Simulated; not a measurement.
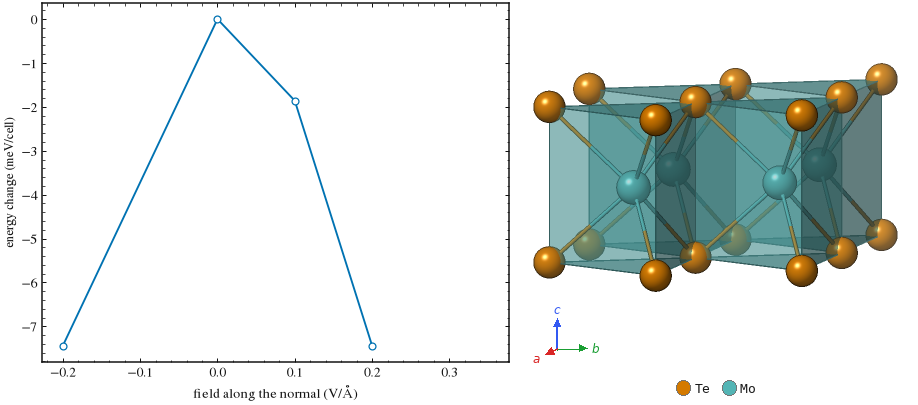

The plot gives the computed energy change against field along the normal for Te₂Mo (a slab or sheet, periodic in two directions). The slab (repeated in the plane, vacuum cut away) is drawn beside the plot.

The given structure:
```
CELL_PARAMETERS angstrom
3.50389 0.00000 0.00000
-1.75195 3.03446 0.00000
0.00000 0.00000 33.27021
ATOMIC_POSITIONS crystal
Te 0.33333 0.66667 0.44539
Mo 0.66667 0.33333 0.50000
Te 0.33333 0.66667 0.55461
```

How it was computed, with an electronic-structure code: a free-standing sheet in an external electric field along +c, atoms held, the sheet is isolated along c, plane waves with PAW datasets, Γ-centred k mesh. Level: PBE with D3(BJ), no spin polarisation.

wave cutoff 420 eV; k mesh 12×12×1; occupations Gaussian; smearing width 0.02 eV; cell kind slab; boundary isolated.

The point at field along the normal 0.35 V/Å is left out of the plot. What does the calculation give there?

```tsv
field along the normal (V/Å)	energy change (meV/cell)
0.35	-22.80
```

Keep in mind: xc potential rough in thin density.

Time and hardware: 4 timed runs behind this (PBE+D3(BJ) single point; inputs of 3 atoms) took 17 s of wall time each, on 2 threads of Arm Neoverse V2. Launch command: `dft run input.yaml --threads 2 --pin off --max-ram 5120MiB --backend cpu --events-out ev --progress --plain --runs-dir out`. The hosts were shared with other jobs. The program was a development build.
